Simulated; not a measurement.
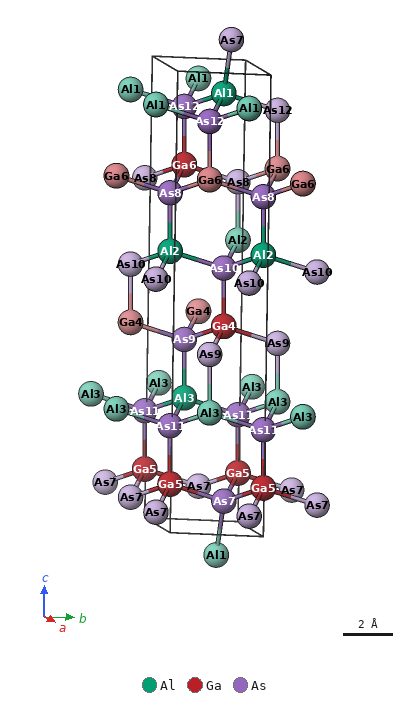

Fig. 1: The input geometry of run A (ball-and-stick view of the cell of the calculation, seen slightly off an axis; neighbours outside the cell are drawn fainter; atoms are numbered from 1 in the order of the input). An atom can appear more than once, as a periodic image. Near neighbours in the periodic cell (some may lie outside the picture): Al has 4 As at 2.45 to 2.74 Å; Ga has 4 As at 2.45 to 2.46 Å; As has 1 Al at 2.46 to 2.74 Å and 3 Ga at 2.46 Å; As has 3 Al at 2.45 Å and 1 Ga at 2.45 Å.

# Two runs on AlGaAs₂

System: AlGaAs₂ (P1, 12 atoms in the cell, total charge +1).
Method of run A: DFT, PBEsol, plane waves, PAW, no spin polarisation.

The structure derives from a Materials Project entry. Text and figures count atoms from 1; the logs count them from 0 in places.

## The input, run A
```yaml
crystal:
  lattice:
    - [-4.0085388377, 0.0, 0.0]
    - [-2.0042694188, -3.4714964655, 0.0]
    - [-1.2025616513, 0.0, 19.6329262659]
  atoms:
    - { symbol: Al, position: [0.3854451529, 0.6666666667, 0.9374050459] }
    - { symbol: Al, position: [0.8187784862, 1.0, 0.6040717125] }
    - { symbol: Al, position: [0.2521118196, 0.3333333333, 0.2707383792] }
    - { symbol: Ga, position: [0.5353364602, 0.6666666667, 0.4377673549] }
    - { symbol: Ga, position: [0.9686697935, 1.0, 0.1044340216] }
    - { symbol: Ga, position: [0.1020031269, 0.3333333333, 0.7711006882] }
    - { symbol: As, position: [0.6478763964, 0.6666666667, 0.0626342341] }
    - { symbol: As, position: [0.7812097298, 0.0, 0.7293009007] }
    - { symbol: As, position: [0.2145430631, 0.3333333333, 0.3959675674] }
    - { symbol: As, position: [0.4978483571, 0.6666666667, 0.5627276985] }
    - { symbol: As, position: [0.9311816905, 0.0, 0.2293943651] }
    - { symbol: As, position: [0.0645150238, 0.3333333333, 0.8960610318] }
basis:
  ecutwfc: "44.1 Ry"
kpoints:
  mp_grid: { grid: [8, 8, 2] }
hamiltonian:
  xc: pbesol
scf:
  occupations: { method: gaussian, width: 0.05 }
output:
  forces: true
  eigenvalues: true
  stress: true
total_charge: 1
```

Command:
```bash
dft run input.yaml --threads 2 --pin off --max-ram 5120MiB --backend cpu --events-out ev --progress --plain --runs-dir out
```

Hardware: 2 threads of Intel Xeon (Granite Rapids), 32 GiB of memory available, shared host.

## Output, shortened to warnings, some set-up lines, iterations and results (run A)
```
Basis set: ecut = 600.0110667240353 eV, 8993 PW (Γ), exchange–correlation on 72×72×320 points (8 copies of the dense FFT grid, shifted against one another)
Symmetry: 1 space group operations
k-points: 68 of 128 (time reversal used)
Initial density: superposition of atomic densities (neutral atoms scaled as one to the charged cell's electrons: chi_scale 0, normalization atom), corrected by the library's trained network
[...]
SCF iter   1: F=—  HF=-41692.797365 eV  |F-HF|=—  |Δ(HF+E_count)|=         —  Δρ=2.16e-2  dr2=1.59e0  ethr=1.77e-3  ⟨swp⟩=6.3  Hψ=21569  notcnv=0  defer=67
SCF iter   2: F=—  HF=-41692.539633 eV  |F-HF|=—  |Δ(HF+E_count)|=   2.58e-1  Δρ=1.45e-2  dr2=7.98e-1  ethr=1.16e-3  ⟨swp⟩=4.1  Hψ=12223  notcnv=0  defer=468
SCF iter   3: F=—  HF=-41692.252023 eV  |F-HF|=—  |Δ(HF+E_count)|=   2.88e-1  Δρ=3.42e-3  dr2=5.07e-2  ethr=5.82e-4  ⟨swp⟩=3.1  Hψ=8831  notcnv=0  defer=468
SCF iter   4: F=—  HF=-41692.225354 eV  |F-HF|=—  |Δ(HF+E_count)|=   2.67e-2  Δρ=6.67e-4  dr2=6.09e-3  ethr=3.70e-5  ⟨swp⟩=2.0  Hψ=9211  notcnv=0  defer=478
SCF iter   5: F=—  HF=-41692.225397 eV  |F-HF|=—  |Δ(HF+E_count)|=   4.35e-5  Δρ=3.16e-4  dr2=1.22e-3  ethr=4.45e-6  ⟨swp⟩=2.0  Hψ=8124  notcnv=0  defer=478
SCF iter   6: F=—  HF=-41692.225075 eV  |F-HF|=—  |Δ(HF+E_count)|=   3.22e-4  Δρ=7.14e-5  dr2=9.95e-5  ethr=8.92e-7  ⟨swp⟩=2.0  Hψ=7783  notcnv=0  defer=478
SCF iter   7: F=—  HF=-41692.225054 eV  |F-HF|=—  |Δ(HF+E_count)|=   2.14e-5  Δρ=3.25e-5  dr2=1.36e-5  ethr=7.26e-8  ⟨swp⟩=2.0  Hψ=6262  notcnv=0  defer=478
SCF iter   8: F=—  HF=-41692.225054 eV  |F-HF|=—  |Δ(HF+E_count)|=   7.11e-8  Δρ=1.48e-5  dr2=1.12e-6  ethr=9.96e-9  ⟨swp⟩=2.0  Hψ=6655  notcnv=0  defer=478
SCF iter   9: F=—  HF=-41692.225053 eV  |F-HF|=—  |Δ(HF+E_count)|=   2.52e-7  Δρ=4.21e-6  dr2=1.40e-7  ethr=8.19e-10  ⟨swp⟩=2.0  Hψ=7780  notcnv=0  defer=478
SCF iter  10: F=-41692.225053 eV  HF=-41692.225053 eV  |F-HF|=1.63e-8  |Δ(HF+E_count)|=   1.72e-8  Δρ=1.45e-6  dr2=1.82e-8  ethr=7.30e-11  ⟨swp⟩=11.1  Hψ=26715  notcnv=0
SCF 1 converged in 10 iterations: F = -41692.225053 eV  dr2 = 1.82e-8
SCF converged after 10 iterations
Free energy (F): -41692.225053 eV
Harris-Foulkes:  -41692.225053 eV  (|F-HF|=1.63e-8)
Internal energy: -41692.220436 eV  (E = F + TS)
E sigma→0 (E₀):  -41692.222745 eV
Entropy (-TS):   -0.004617 eV (-0.385 meV/atom)
Fermi energy:    6.661170 eV
--- Per-component energies (eV) ---
  E_band       = -1799.910664
  E_kinetic    = 1022.622408
  E_local      = -19190.993586  (includes V_loc(G=0)·N_el)
  E_nonlocal   = -2699.446110
  E_hartree    = 9827.537607
  E_xc         = -784.260509
  E_vxc        = -722.453558  (∫ρ·V_xc dr)
  E_paw        = -17973.964031  (= ΣΔE_a)
  E_vpaw       = 135.286117  (= ΣTr[D̂ρ^β])
  E_aug_tail   = -0.000024  (compensation charges beyond the density's cutoff)
  E_ewald      = -11902.161113
  E_core_change = 8.444923  (= ΣΔE_core)
  E_smearing   = -0.004617  (= −TS)
  E_closure    = -0.000000  (closes the sum)
  E_deformation_potential = 13.462381  (in the stress; not in F)
  Σ components = -41692.225053   (vs F -41692.225053, Δ=0.00e0)
--- Forces (eV/Å), atoms counted from 1 ---
  atom   1  Al    -0.54971997    -0.09130949     0.42512731
  atom   2  Al    -0.00454773    -0.00458695    -0.10806802
  atom   3  Al     0.00562696    -0.00669936    -0.09435736
  atom   4  Ga    -0.00040127     0.00122612     0.12702232
  atom   5  Ga    -0.05158476    -0.17097856     0.13144663
  atom   6  Ga    -0.03734487     0.02590302    -0.13689849
  atom   7  As     0.67996536     0.09249377    -0.65712704
  atom   8  As    -0.02721995     0.00608280     0.13183201
  atom   9  As     0.00057558     0.00477417    -0.02269230
  atom  10  As     0.00196609    -0.00073209    -0.05461148
  atom  11  As     0.04825683     0.03400565     0.03846060
  atom  12  As    -0.06557267     0.10982397     0.21986740
  max |Σ_I F_I| component: 3.03e-6 eV/Å
--- Stress (GPa, compression-positive) ---
        0.520572      -0.197782       1.169009
       -0.197783       0.955882      -0.135903
        1.169009      -0.135897       0.195257
  P = ⅓ Tr σ = 0.5572 GPa (5.572 kbar)
```

For run B the input was changed thus:
```diff
-  ecutwfc: "44.1 Ry"
+  ecutwfc: 420
-total_charge: 1
```

Predict how the results change.

The total energies belong to different systems, so their difference says nothing on which is more stable or more accurate. A gap of 0.42 eV opens on the mesh, where run A has none. The pressure goes from 0.56 to −0.35 GPa. The largest force goes from 0.950 to 1.179 eV/Å. A charged cell is computed with a uniform neutralising background, so its energy and pressure depend on the cell and aren't those of a real crystal. The SCF takes 8 iterations against 10. The plane waves at Γ go from 8993 to 5375. On the same kind of shared host run B took about 0.52 times as long.

## Output, shortened to warnings, some set-up lines, iterations and results (run B)
```
Basis set: ecut = 420 eV, 5375 PW (Γ), exchange–correlation on 54×54×270 points (8 copies of the dense FFT grid, shifted against one another)
Symmetry: 1 space group operations
k-points: 68 of 128 (time reversal used)
Initial density: superposition of atomic densities (neutral atoms: chi_scale 0, normalization atom), corrected by the library's trained network
[...]
SCF iter   1: F=—  HF=-41685.340442 eV  |F-HF|=—  |Δ(HF+E_count)|=         —  Δρ=2.86e-3  dr2=4.91e-2  ethr=1.77e-3  ⟨swp⟩=6.2  Hψ=21445  notcnv=0  defer=43
SCF iter   2: F=—  HF=-41685.324913 eV  |F-HF|=—  |Δ(HF+E_count)|=   1.55e-2  Δρ=1.63e-3  dr2=1.20e-2  ethr=3.56e-5  ⟨swp⟩=2.5  Hψ=11071  notcnv=0  defer=273
SCF iter   3: F=—  HF=-41685.323519 eV  |F-HF|=—  |Δ(HF+E_count)|=   1.39e-3  Δρ=6.20e-4  dr2=4.47e-3  ethr=8.70e-6  ⟨swp⟩=2.0  Hψ=7761  notcnv=0  defer=101
SCF iter   4: F=—  HF=-41685.323131 eV  |F-HF|=—  |Δ(HF+E_count)|=   3.88e-4  Δρ=2.40e-4  dr2=4.33e-4  ethr=3.24e-6  ⟨swp⟩=2.0  Hψ=7563  notcnv=0  defer=101
SCF iter   5: F=—  HF=-41685.323192 eV  |F-HF|=—  |Δ(HF+E_count)|=   6.15e-5  Δρ=9.99e-5  dr2=3.50e-5  ethr=3.13e-7  ⟨swp⟩=2.0  Hψ=7388  notcnv=0  defer=101
SCF iter   6: F=—  HF=-41685.323307 eV  |F-HF|=—  |Δ(HF+E_count)|=   1.14e-4  Δρ=3.78e-5  dr2=1.28e-5  ethr=2.53e-8  ⟨swp⟩=2.0  Hψ=9276  notcnv=0  defer=244
SCF iter   7: F=—  HF=-41685.323306 eV  |F-HF|=—  |Δ(HF+E_count)|=   7.22e-7  Δρ=1.39e-5  dr2=7.53e-7  ethr=9.28e-9  ⟨swp⟩=2.0  Hψ=8169  notcnv=0  defer=244
SCF iter   8: F=-41685.323306 eV  HF=-41685.323306 eV  |F-HF|=1.63e-8  |Δ(HF+E_count)|=   4.36e-7  Δρ=4.45e-6  dr2=7.43e-8  ethr=7.25e-11  ⟨swp⟩=8.4  Hψ=24228  notcnv=0
SCF 1 converged in 8 iterations: F = -41685.323306 eV  dr2 = 7.43e-8
SCF converged after 8 iterations
Free energy (F): -41685.323306 eV
Harris-Foulkes:  -41685.323306 eV  (|F-HF|=1.63e-8)
Internal energy: -41685.323306 eV  (E = F + TS)
E sigma→0 (E₀):  -41685.323306 eV
Fermi energy:    7.578164 eV
--- Per-component energies (eV) ---
  E_band       = -1780.962168
  E_kinetic    = 1036.263796
  E_local      = -19201.381918  (includes V_loc(G=0)·N_el)
  E_nonlocal   = -2699.812173
  E_hartree    = 9840.993521
  E_xc         = -794.731673
  E_vxc        = -736.063849  (∫ρ·V_xc dr)
  E_paw        = -17972.938311  (= ΣΔE_a)
  E_vpaw       = 138.051129  (= ΣTr[D̂ρ^β])
  E_aug_tail   = -0.000358  (compensation charges beyond the density's cutoff)
  E_ewald      = -11902.161113
  E_core_change = 8.444923  (= ΣΔE_core)
  E_smearing   = -0.000000  (= −TS)
  E_closure    = -0.000000  (closes the sum)
  Σ components = -41685.323306   (vs F -41685.323306, Δ=0.00e0)
--- Forces (eV/Å), atoms counted from 1 ---
  atom   1  Al    -0.74417842    -0.05858048     0.64740138
  atom   2  Al    -0.02146796     0.00683570    -0.03899077
  atom   3  Al    -0.03815767    -0.00350831    -0.02520449
  atom   4  Ga    -0.01215222     0.00109496    -0.03065123
  atom   5  Ga    -0.19751275    -0.14662024     0.18881313
  atom   6  Ga    -0.08648422     0.06822338    -0.08262588
  atom   7  As     0.89612607     0.02357961    -0.76640951
  atom   8  As    -0.01435957     0.00017797     0.01300803
  atom   9  As     0.02553864     0.00042774     0.03035664
  atom  10  As     0.00678704    -0.00004116     0.03982631
  atom  11  As     0.14558528     0.00459510     0.09070600
  atom  12  As     0.04027835     0.10381203    -0.06625505
  max |Σ_I F_I| component: 2.54e-5 eV/Å
--- Stress (GPa, compression-positive) ---
       -0.860654      -0.169326       1.660505
       -0.169327       0.007672      -0.465766
        1.660505      -0.465760      -0.192225
  P = ⅓ Tr σ = -0.3484 GPa (-3.484 kbar)
```

## The two runs side by side

| quantity | run A | run B |
| --- | --- | --- |
| outcome | converged | converged |
| free energy per atom (eV) | −3474.3521 | −3473.7769 |
| gap on the mesh (eV) | 0.00 | 0.42 |
| pressure (GPa) | 0.56 | −0.35 |
| largest force (eV/Å) | 0.950 | 1.179 |
| SCF iterations | 10 | 8 |
| irreducible k-points | 68 | 68 |
| plane waves at Γ | 8993 | 5375 |
| wall time (shared host) | 61 s | 32 s |

For run A: The cell is charged and computed with a neutralising background, so its energy and pressure depend on the cell and aren't those of a real crystal.
